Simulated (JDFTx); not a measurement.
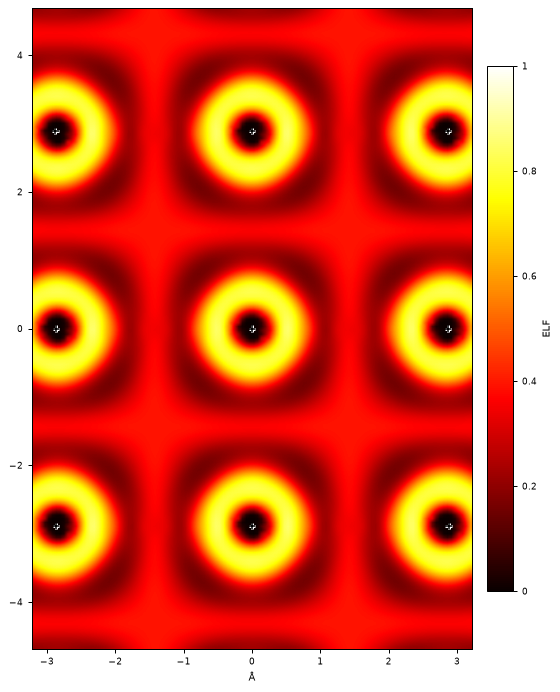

The electron localisation function on a plane through atoms (crosses mark nuclei in the plane).

The calculation used Kohn-Sham DFT of a periodic cell, PBE, PseudoDojo-SR-PBE-0.5-standard (JDFTx 1.7.0 (patched build)).

Candidates:
A. SnS2, a = 3.61 Å, b = 3.61 Å, c = 5.83 Å, α = 90.00°, β = 90.00°, γ = 120.00°. Space group P-3m1; not relaxed (largest force 0.5 eV/Å); computed pressure about 7 GPa in this cell.
B. W, a = 4.92 Å, b = 2.87 Å, c = 2.89 Å, α = 90.08°, β = 124.97°, γ = 89.59°. Space group P-1; changed on purpose from its base cell (cell strained at random at fixed volume); computed pressure about −5 GPa in this cell.
C. SiC, a = 4.42 Å, b = 4.42 Å, c = 4.42 Å, α = 90.00°, β = 90.00°, γ = 90.00°. Space group F-43m; computed pressure about −5 GPa in this cell.

**Which candidate gave the map?**

Candidate B: W on the (100) plane of the standardised cell, which holds W. W–W (2.89 Å): the ELF is about 0.35 at the midpoint.

Wall times: PBE equation of state (2 runs, 2 to 3 atoms), 53 s to 2.2 min each; PBE single point, 5 min. They ran on one thread of various Arm Neoverse processors. The times give a sense of scale, and aren't a controlled comparison. The hosts were shared with other jobs, which can slow a run.
